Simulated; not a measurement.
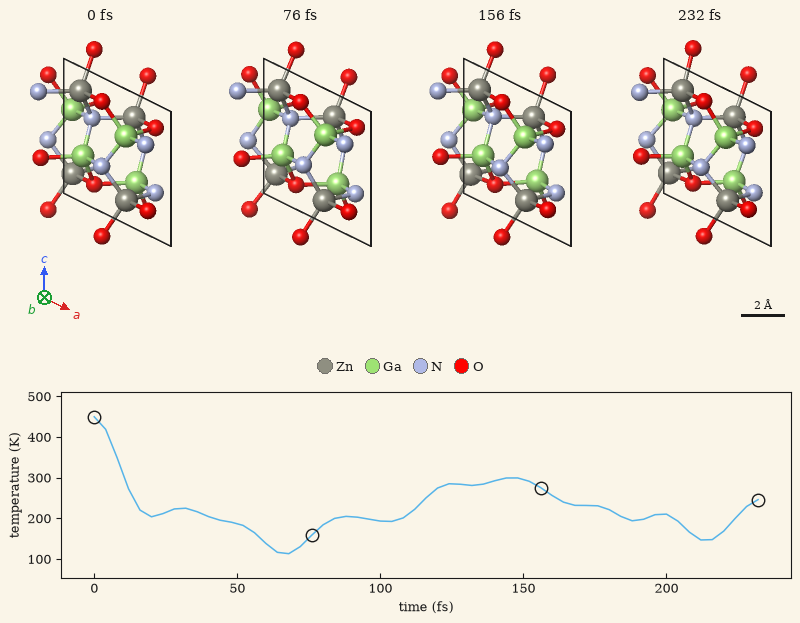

First-principles dynamics of a 16-atom cell of ZnGaNO (set up in Pmc2_1), 232 fs long. Frames and the history of the run. Style: ball-and-stick. Shown: the reduced simulation cell, along the b axis. Bonds to atoms that aren't drawn are left out. Lengths and directions refer to the drawn axes.

All numbers below come from an electronic-structure code, DFT PBE, scalar-relativistic, plane waves, PAW. Settings: plane-wave cutoff 420 eV; k-point mesh 2 × 2 × 2; Fermi-Dirac smearing 0.0388 eV; volume 1.01 times that of the reference cell; constant energy (NVE); velocities drawn for 450 K; time step 4 fs.

Input
```yaml
crystal:
  lattice:
    - [3.2808458074, 0.0, 5.3222875979]
    - [3.2808458074, 0.0, -5.3222875979]
    - [-3.2808458074, 5.6424226555, 0.0]
  atoms:
    - { symbol: Zn, position: [0.584193, 0.094227, 0.17842] }
    - { symbol: Zn, position: [0.084193, 0.594227, 0.17842] }
    - { symbol: Zn, position: [0.155773, 0.165807, 0.82158] }
    - { symbol: Zn, position: [0.655773, 0.665807, 0.82158] }
    - { symbol: Ga, position: [0.177709, 0.170194, 0.347903] }
    - { symbol: Ga, position: [0.677709, 0.670194, 0.347903] }
    - { symbol: Ga, position: [0.579806, 0.072291, 0.652097] }
    - { symbol: Ga, position: [0.079806, 0.572291, 0.652097] }
    - { symbol: "N", position: [0.3529785, 0.9864305, 0.339409] }
    - { symbol: "N", position: [0.8529785, 0.4864305, 0.339409] }
    - { symbol: "N", position: [0.7635695, 0.8970215, 0.660591] }
    - { symbol: "N", position: [0.2635695, 0.3970215, 0.660591] }
    - { symbol: O, position: [0.784197, 0.89423, 0.178427] }
    - { symbol: O, position: [0.284197, 0.39423, 0.178427] }
    - { symbol: O, position: [0.85577, 0.465803, 0.821573] }
    - { symbol: O, position: [0.35577, 0.965803, 0.821573] }
basis:
  ecutwfc: 420
kpoints:
  mp_grid: { grid: [2, 2, 2], shift: [0.5, 0.5, 0.5] }
hamiltonian:
  xc: pbe
scf:
  occupations: { method: fermi_dirac, width: 0.0388 }
  lower_state_search: "off"
  convergence: { dr2_threshold: 1.0e-07 }
output:
  forces: true
  stress: true
md:
  timestep: 4.0
  n_steps: 58
  ensemble: nve
  temperature: 450.0
  initial_velocities: maxwell_boltzmann
  seed: 54709
```

Launched with:
```bash
dft run input.yaml --threads 4 --pin off --max-ram 5120MiB --backend cpu --events-out ev --progress --plain --runs-dir out
```

Question: What do the frames and curves show?

Answer: Over the second half the temperature averages 235 K (spread ±45 K). The potential energy still changes at the end, so equilibrium isn't shown. The potential energy in the second half lies on average 26.5 meV per atom above the first frame. The mean pressure there is −1.2 GPa. In the second half of the run the atoms are, in the root-mean-square, this far from where they began (common drift taken out): Zn 0.12 Å, O 0.10 Å, Ga 0.09 Å, N 0.09 Å. That is small against the typical shortest distance between atoms in the first frame, about 1.9 Å: the atoms vibrate about their sites and the arrangement holds. The time step of 4 fs is long for the fastest vibrations here (lightest element nitrogen).

The run took of the order of 11 core-minutes on a shared host.
